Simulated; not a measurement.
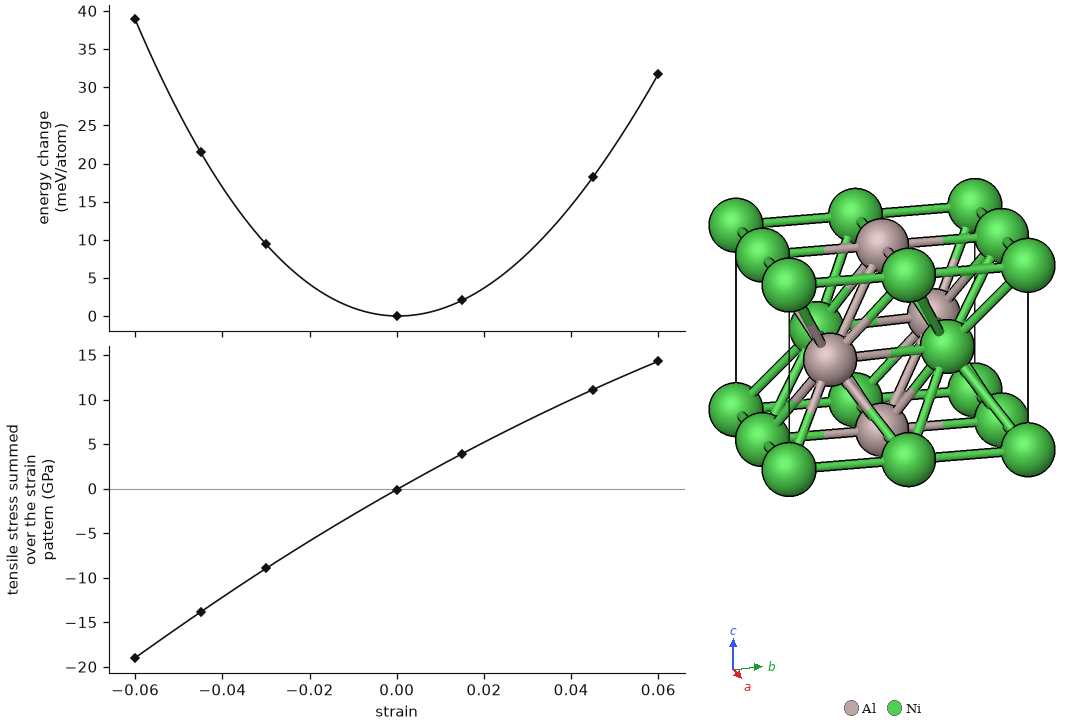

Computed with an electronic-structure code: homogeneous strain of a crystal along one Voigt pattern with engineering shear, fractional coordinates fixed, by plane-wave density functional theory with PAW datasets, free energies less that of the undisturbed cell; scalar-relativistic. Level: r2SCAN, no spin polarisation.

- wave cutoff: 500 eV
- k mesh: 8×8×10
- occupations: Gaussian
- smearing width: 0.15 eV
- k shift: (0, 0, 0) (mesh steps)
- start: relaxed
- strain pattern: (0, 1, 0, 0, 0, 0) (xx yy zz yz xz xy with engineering shear)

Structure:
```yaml
crystal:
  lattice:
    - [3.29112, -3.69611, 0.00000]
    - [3.29112, 3.69611, 0.00000]
    - [0.00000, 0.00000, 3.72831]
  atoms:
    - { symbol: Al, position: [0.50000, 0.50000, 0.00000] }
    - { symbol: Al, position: [0.77927, 0.22073, 0.50000] }
    - { symbol: Al, position: [0.22073, 0.77927, 0.50000] }
    - { symbol: Ni, position: [0.00000, 0.00000, 0.00000] }
    - { symbol: Ni, position: [0.00000, 0.50000, 0.00000] }
    - { symbol: Ni, position: [0.50000, 0.00000, 0.00000] }
    - { symbol: Ni, position: [0.27646, 0.27646, 0.50000] }
    - { symbol: Ni, position: [0.72354, 0.72354, 0.50000] }
```

Caption: Energy change and tensile stress summed over the strain pattern against strain for Al₃Ni₅, space group Cmmm (No. 65). The cell is drawn beside the plot.

The energy rises on both sides of the starting structure, which is therefore the lowest of these points. The energy change is 38.89 meV/atom at strain −0.060 and 31.74 meV/atom at 0.060; the lowest computed point is at strain 0.000 (0.00 meV/atom), and no other minimum shows. The tensile stress summed over the strain pattern rises from −19.0 GPa at strain −0.060 to 14.3 GPa at 0.060, and changes sign near 0.000. The slope of stress against strain at the start, which at zero pressure is the clamped-ion constant C22, is 277 GPa.

Note: no spin polarisation, a magnetic state may lie lower.

Run times: 7 of the runs behind this (r2SCAN single point; inputs of 8 atoms) needed 55 to 76 s of wall time each (median 66 s), on 2 threads of Arm Neoverse V2 or Intel Xeon Platinum 8259CL (Skylake/Cascade Lake). Launch command: `dft run input.yaml --threads 2 --pin off --max-ram 5120MiB --backend cpu --events-out ev --progress --plain --runs-dir out`. The hosts were shared with other jobs. The program was a development build.
